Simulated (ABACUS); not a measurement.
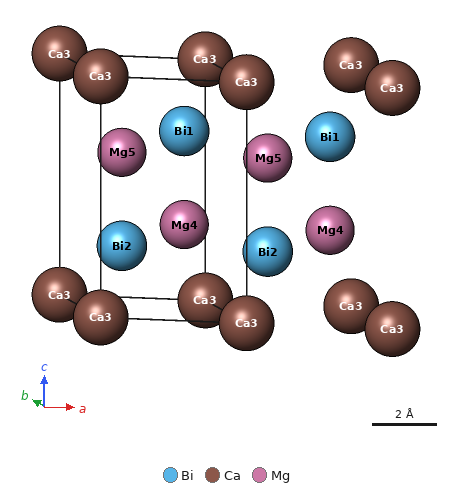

Figure 1. The input geometry (spheres-only view of the cell of the calculation, repeated 2 × 1 × 1, seen slightly off an axis; atoms are numbered from 1 in the order of the input). An atom can appear more than once, as a periodic image.

## Band-structure run, with input and output: CaMg2Bi2 (part 1 of 2)

The run: band-structure run of CaMg2Bi2 (P-3m1, 5 atoms in the cell). Method and program: Kohn-Sham DFT of a periodic cell, PBEsol, SPMS ONCV 1.0 PBE, no spin polarisation (ABACUS 3.10.1).

The structure derives from an entry of the Crystallography Open Database. It belongs to a series of runs on one base structure; here: bands on the converged density.

The input:
```
INPUT_PARAMETERS
suffix              CaMg2Bi2
calculation         nscf
basis_type          pw
pseudo_dir          ./
symmetry            -1
dft_functional      pbesol
ecutwfc             84.0
pseudo_rcut         7
nspin               1
nbands              42
ks_solver           dav
smearing_method     fd
smearing_sigma      0.00367493
scf_thr             1e-08
scf_nmax            100
mixing_type         broyden
mixing_beta         0.7
init_chg            file
pw_diag_thr         1e-07
out_band            1
kpar                4
```

File STRU:
```
ATOMIC_SPECIES
Bi 208.9804 83_Bi_15_2.4_2.8_pbe_n_v1.0.upf
Ca 40.0780 20_Ca_10_2.3_2.7_pbe_n_v1.0.upf
Mg 24.3050 12_Mg_10_1.9_2.0_pbe_v1.0.upf

LATTICE_CONSTANT
1.8897261246

LATTICE_VECTORS
4.7300000000 0.0000000000 0.0000000000
-2.3650000000 4.0963001599 0.0000000000
0.0000000000 0.0000000000 7.6800000000

ATOMIC_POSITIONS
Direct

Bi
0.0
2
0.6666666667 0.3333333333 0.7578000000 1 1 1
0.3333333333 0.6666666667 0.2422000000 1 1 1

Ca
0.0
1
0.0000000000 0.0000000000 0.0000000000 1 1 1

Mg
0.0
2
0.6666666667 0.3333333333 0.3701000000 1 1 1
0.3333333333 0.6666666667 0.6299000000 1 1 1
```

File KPT:
```
K_POINTS
12
Line
0.00000000 0.00000000 0.00000000 6 // G
0.50000000 0.00000000 0.00000000 6 // M
0.33333333 0.33333333 0.00000000 6 // K
0.00000000 0.00000000 0.00000000 6 // G
0.00000000 0.00000000 0.50000000 6 // A
0.50000000 0.00000000 0.50000000 6 // L
0.33333333 0.33333333 0.50000000 6 // H
0.00000000 0.00000000 0.50000000 1 // A
0.50000000 0.00000000 0.50000000 6 // L
0.50000000 0.00000000 0.00000000 1 // M
0.33333333 0.33333333 0.00000000 6 // K
0.33333333 0.33333333 0.50000000 1 // H
```

Machine: 4 threads of Intel Xeon (Granite Rapids), 32 GiB of memory available, shared host.

Command:
```bash
OMP_NUM_THREADS=1 mpirun -np 4 abacus > log
```

The program's output:
```
ABACUS v3.10.1

               Atomic-orbital Based Ab-initio Computation at UStc

 ------------------------------------------------------------------------------------

 READING GENERAL INFORMATION
                           global_out_dir = OUT.CaMg2Bi2/
                           global_in_card = INPUT
                               pseudo_dir = ./
                              orbital_dir =
                                    DSIZE = 4
                                    GSIZE = 1

 READING UNITCELL INFORMATION
                                    ntype = 3
                  lattice constant (Bohr) = 1.88973
              lattice constant (Angstrom) = 1

 READING ATOM TYPE 1
                               atom label = Bi
                      L=0, number of zeta = 1
                      L=1, number of zeta = 1
                      L=2, number of zeta = 1
             number of atom for this type = 2

 READING ATOM TYPE 2
                               atom label = Ca
                      L=0, number of zeta = 1
                      L=1, number of zeta = 1
                      L=2, number of zeta = 1
             number of atom for this type = 1

 READING ATOM TYPE 3
                               atom label = Mg
                      L=0, number of zeta = 1
                      L=1, number of zeta = 1
                      L=2, number of zeta = 1
             number of atom for this type = 2

                        TOTAL ATOM NUMBER = 5
DIRECT COORDINATES
    atom                   x                   y                   z     mag                  vx                  vy                  vz
taud_Bi1            0.6666666667        0.3333333333        0.7578000000  0.0000        0.0000000000        0.0000000000        0.0000000000
taud_Bi2            0.3333333333        0.6666666667        0.2422000000  0.0000        0.0000000000        0.0000000000        0.0000000000
taud_Ca1            0.0000000000        0.0000000000        0.0000000000  0.0000        0.0000000000        0.0000000000        0.0000000000
taud_Mg1            0.6666666667        0.3333333333        0.3701000000  0.0000        0.0000000000        0.0000000000        0.0000000000
taud_Mg2            0.3333333333        0.6666666667        0.6299000000  0.0000        0.0000000000        0.0000000000        0.0000000000

                          Volume (Bohr^3) = 1004.18
                             Volume (A^3) = 148.804

 Lattice vectors: (Cartesian coordinate: in unit of a_0)
                +4.73                  +0                  +0
               -2.365             +4.0963                  +0
                   +0                  +0               +7.68
 Reciprocal vectors: (Cartesian coordinate: in unit of 2 pi/a_0)
            +0.211416           +0.122061                  -0
                   -0           +0.244123                  -0
                   +0                  -0           +0.130208
 The esolver type has been set to : ksdft_pw

                PAO radial cut off (Bohr) = 7

 Read in pseudopotential file is 83_Bi_15_2.4_2.8_pbe_n_v1.0.upf
                     pseudopotential type = NC
          exchange-correlation functional = PBE
                 nonlocal core correction = 1
                        valence electrons = 15
                                     lmax = 2
                           number of zeta = 3
                     number of projectors = 6
                           L of projector = 0
                           L of projector = 0
                           L of projector = 1
                           L of projector = 1
                           L of projector = 2
                           L of projector = 2
 XC functional updated to : pbesol
          exchange-correlation functional = PBESOL
                PAO radial cut off (Bohr) = 7

 Read in pseudopotential file is 20_Ca_10_2.3_2.7_pbe_n_v1.0.upf
                     pseudopotential type = NC
          exchange-correlation functional = PBE
                 nonlocal core correction = 1
                        valence electrons = 10
                                     lmax = 2
                           number of zeta = 3
                     number of projectors = 6
                           L of projector = 0
                           L of projector = 0
                           L of projector = 1
                           L of projector = 1
                           L of projector = 2
                           L of projector = 2
 XC functional updated to : pbesol
          exchange-correlation functional = PBESOL
                PAO radial cut off (Bohr) = 7

 Read in pseudopotential file is 12_Mg_10_1.9_2.0_pbe_v1.0.upf
                     pseudopotential type = NC
          exchange-correlation functional = PBE
                 nonlocal core correction = 0
                        valence electrons = 10
                                     lmax = 1
                           number of zeta = 3
                     number of projectors = 4
                           L of projector = 0
                           L of projector = 0
                           L of projector = 1
                           L of projector = 1
 XC functional updated to : pbesol
          exchange-correlation functional = PBESOL
     initial pseudo atomic orbital number = 33

 SETUP THE ELECTRONS NUMBER
            electron number of element Bi = 15
      total electron number of element Bi = 30
            electron number of element Ca = 10
      total electron number of element Ca = 10
            electron number of element Mg = 10
      total electron number of element Mg = 20
            AUTOSET number of electrons:  = 60
                           occupied bands = 30
                                   NBANDS = 42
                                   NLOCAL = 45

%%%%%%%%%%%%%%%%%%%%%%%%%%%%%%%%%%%%%%%%%%%%%%%%%%%%%%%%%%%%%%%%%%%%%%%%%%%%%%%%%%%%%%%%%%%%%%%%%%%%%%%%%%
 Warning: the number of valence electrons in pseudopotential > 5 for Bi: [Xe] 4f14 5d10 6s2 6p3
 Warning: the number of valence electrons in pseudopotential > 2 for Ca: [Ar] 4s2
 Warning: the number of valence electrons in pseudopotential > 2 for Mg: [Ne] 3s2
 Pseudopotentials with additional electrons can yield (more) accurate outcomes, but may be less efficient.
 If you're confident that your chosen pseudopotential is appropriate, you can safely ignore this warning.
%%%%%%%%%%%%%%%%%%%%%%%%%%%%%%%%%%%%%%%%%%%%%%%%%%%%%%%%%%%%%%%%%%%%%%%%%%%%%%%%%%%%%%%%%%%%%%%%%%%%%%%%%%

 SETUP THE PLANE WAVE BASIS
 energy cutoff for charge/potential (unit:Ry) = 336
            fft grid for charge/potential = [ 54, 54, 90 ]
                        fft grid division = [ 1, 1, 1 ]
        big fft grid for charge/potential = [ 54, 54, 90 ]
                                     nbxx = 262440
                                     nrxx = 262440

 SETUP PLANE WAVES FOR CHARGE/POTENTIAL
                    number of plane waves = 104359
                         number of sticks = 1843

 PARALLEL PW FOR CHARGE/POTENTIAL
     PROC   COLUMNS(POT)             PW
        1           1843         104359
 --------------- sum -------------------
        1           1843         104359
                            number of |g| = 4497
                                  max |g| = 30.3919
                                  min |g| = 0

----------- Double Check Mixing Parameters Begin ------------
mixing_type: broyden
mixing_beta: 0.7
mixing_gg0: 1
mixing_gg0_min: 0.1
mixing_ndim: 8
----------- Double Check Mixing Parameters End ------------

 SETUP K-POINTS
                                    nspin = 1
                                   nkstot = 57
K-POINTS DIRECT COORDINATES
 KPOINTS    DIRECT_X    DIRECT_Y    DIRECT_Z  WEIGHT
       1  0.00000000  0.00000000  0.00000000  1.0000
       2  0.08333333  0.00000000  0.00000000  1.0000
       3  0.16666667  0.00000000  0.00000000  1.0000
       4  0.25000000  0.00000000  0.00000000  1.0000
       5  0.33333333  0.00000000  0.00000000  1.0000
       6  0.41666667  0.00000000  0.00000000  1.0000
       7  0.50000000  0.00000000  0.00000000  1.0000
       8  0.47222222  0.05555555  0.00000000  1.0000
       9  0.44444444  0.11111111  0.00000000  1.0000
      10  0.41666666  0.16666666  0.00000000  1.0000
      11  0.38888889  0.22222222  0.00000000  1.0000
      12  0.36111111  0.27777778  0.00000000  1.0000
      13  0.33333333  0.33333333  0.00000000  1.0000
      14  0.27777778  0.27777778  0.00000000  1.0000
      15  0.22222222  0.22222222  0.00000000  1.0000
      16  0.16666666  0.16666666  0.00000000  1.0000
      17  0.11111111  0.11111111  0.00000000  1.0000
      18  0.05555555  0.05555555  0.00000000  1.0000
      19  0.00000000  0.00000000  0.00000000  1.0000
      20  0.00000000  0.00000000  0.08333333  1.0000
      21  0.00000000  0.00000000  0.16666667  1.0000
      22  0.00000000  0.00000000  0.25000000  1.0000
      23  0.00000000  0.00000000  0.33333333  1.0000
      24  0.00000000  0.00000000  0.41666667  1.0000
      25  0.00000000  0.00000000  0.50000000  1.0000
      26  0.08333333  0.00000000  0.50000000  1.0000
      27  0.16666667  0.00000000  0.50000000  1.0000
      28  0.25000000  0.00000000  0.50000000  1.0000
      29  0.33333333  0.00000000  0.50000000  1.0000
      30  0.41666667  0.00000000  0.50000000  1.0000
[... 27 further k points ...]

           k-point number in this process = 15
       minimum distributed K point number = 14

[... K-POINTS CARTESIAN COORDINATES: 15 rows ...]

[... K-POINTS DIRECT COORDINATES: 15 rows ...]

 SETUP PLANE WAVES FOR WAVE FUNCTIONS
     energy cutoff for wavefunc (unit:Ry) = 84
              fft grid for wave functions = [ 54, 54, 90 ]
                    number of plane waves = 15207
                         number of sticks = 511

 PARALLEL PW FOR WAVE FUNCTIONS
     PROC   COLUMNS(POT)             PW
        1            511          15207
 --------------- sum -------------------
        1            511          15207

 SETUP NONLOCAL PSEUDOPOTENTIALS IN PLANE WAVE BASIS
 Bi non-local projectors:
 projector 1 L=0
 projector 2 L=0
 projector 3 L=1
 projector 4 L=1
 projector 5 L=2
 projector 6 L=2
 Ca non-local projectors:
 projector 1 L=0
 projector 2 L=0
 projector 3 L=1
 projector 4 L=1
 projector 5 L=2
 projector 6 L=2
 Mg non-local projectors:
 projector 1 L=0
 projector 2 L=0
 projector 3 L=1
 projector 4 L=1
      TOTAL NUMBER OF NONLOCAL PROJECTORS = 70

 Init Non-Local PseudoPotential table :
 Init Non-Local-Pseudopotential done.

                                     npwx = 13083

 Make real space PAO into reciprocal space.
       max mesh points in Pseudopotential = 701
     dq(describe PAO in reciprocal space) = 0.01
                                    max q = 1104

 number of pseudo atomic orbitals for Bi is 3
WARNING: norm of atomic wavefunction # 2 of atomic type Bi is 0.999963, renormalized
WARNING: norm of atomic wavefunction # 3 of atomic type Bi is 0.995752, renormalized

 number of pseudo atomic orbitals for Ca is 3
WARNING: norm of atomic wavefunction # 3 of atomic type Ca is 0.978323, renormalized

 number of pseudo atomic orbitals for Mg is 3
WARNING: norm of atomic wavefunction # 3 of atomic type Mg is 0.994263, renormalized

 -------------------------------------------
 NONSELF-CONSISTENT
 -------------------------------------------
                                 init_chg = file
 try to read charge from file
 Read in the charge density: OUT.CaMg2Bi2//CaMg2Bi2-CHARGE-DENSITY.restart

 PW ALGORITHM --------------- ION=   1  ELEC=   1--------------------------------

 k(1/57) Iter steps (avg)=19 threshold=1e-07
 k(2/57) Iter steps (avg)=24 threshold=1e-07
 k(3/57) Iter steps (avg)=14 threshold=1e-07
 k(4/57) Iter steps (avg)=13 threshold=1e-07
 k(5/57) Iter steps (avg)=14 threshold=1e-07
 k(6/57) Iter steps (avg)=13 threshold=1e-07
 k(7/57) Iter steps (avg)=14 threshold=1e-07
 k(8/57) Iter steps (avg)=15 threshold=1e-07

 k(9/57) Iter steps (avg)=14 threshold=1e-07
 k(10/57) Iter steps (avg)=14 threshold=1e-07
 k(11/57) Iter steps (avg)=16 threshold=1e-07
 k(12/57) Iter steps (avg)=15 threshold=1e-07

 k(13/57) Iter steps (avg)=15 threshold=1e-07
 k(14/57) Iter steps (avg)=14 threshold=1e-07
 k(15/57) Iter steps (avg)=14 threshold=1e-07
[... levels at 15 k points of this process ...]
```
